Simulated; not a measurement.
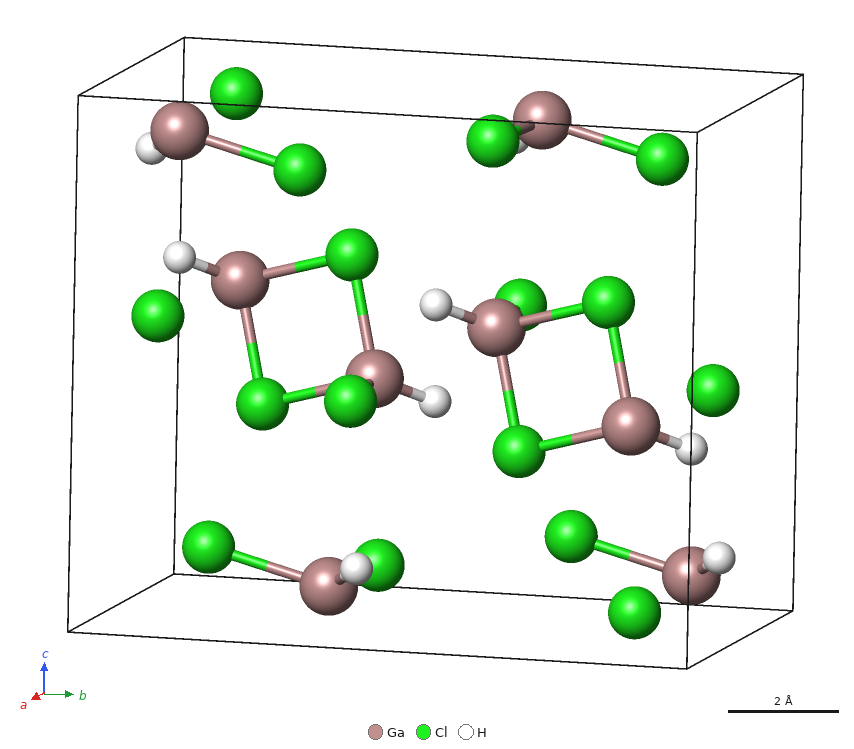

An orthographic ball-and-stick view of the structure, slightly off an axis. The edges of the conventional unit cell are marked. Cell: a = 6.19 Å, b = 11.92 Å, c = 9.89 Å, α = 90.00°, β = 93.52°, γ = 90.00°.

About the cell: it is a measured structure from the Crystallography Open Database, scaled to 99.6 % of the listed volume, and it is unrelaxed. It went into a calculation with the program.

Q: Explain the picture.

A: Its composition is GaHCl$_{2}$. Space group: C2/c (No. 15). Lattice: base-centred monoclinic. The cell has 32 atoms, namely 8 Ga, 8 H, 16 Cl. The neighbours of Ga are three Cl and one H in a distorted tetrahedral arrangement (about 2.2 to 2.3 Å to Cl, 1.4 Å to H). Each H atom is coordinated by one Ga at about 1.4 Å. Cl takes two kinds of site: 8f with one Ga at about 2.2 Å; 8f with two Ga in a bent arrangement at about 2.3 Å. The bonds build separate Ga2H2Cl4 groups.

All computed values are from the program, DFT, PAW plane waves, r2SCAN. Settings: a 500 eV plane-wave basis, k-points about 0.23 Å⁻¹ apart, Fermi-Dirac smearing of 0.1 eV, no spin polarisation.

Q: What is the band gap, if any?

A: An insulator at this level, with a gap of 5.74 eV on the k-mesh.

Q: State the Bader charges by element.

A: Ga +1.48 e; H -0.28 e; Cl -0.60 e.

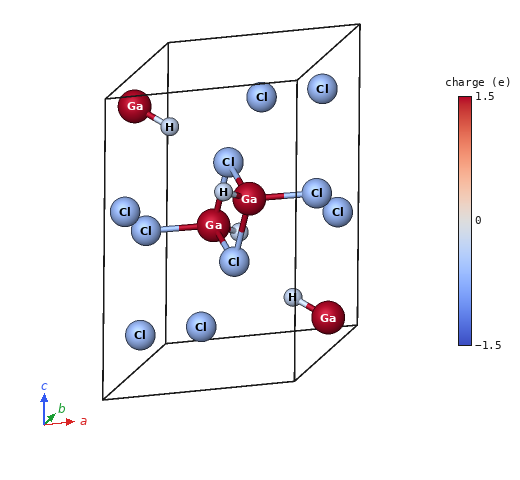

The atoms coloured by those charges. The run's cell of 16 atoms is drawn, so axes and origin can differ from the first picture.

Q: Does the calculation find this structure at rest?

A: No. The largest force is 2.76 eV/Å. The pressure is 3.0 GPa, so the cell would expand. The stress isn't hydrostatic: its largest component is 4.3 GPa in size.

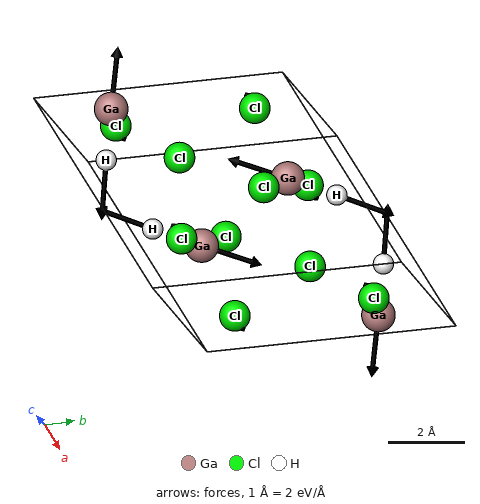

The forces as arrows. The run's cell of 16 atoms is drawn, so axes and origin can differ from the first picture.

The run behind this (16 atoms in its input) took 5.8 min (wall time) on one thread (processor not recorded). Command: `dft run input.yaml --threads 1 --pin off --max-ram 2560MiB --backend cpu --events-out ev --progress --plain --runs-dir out`. The program was a development build.
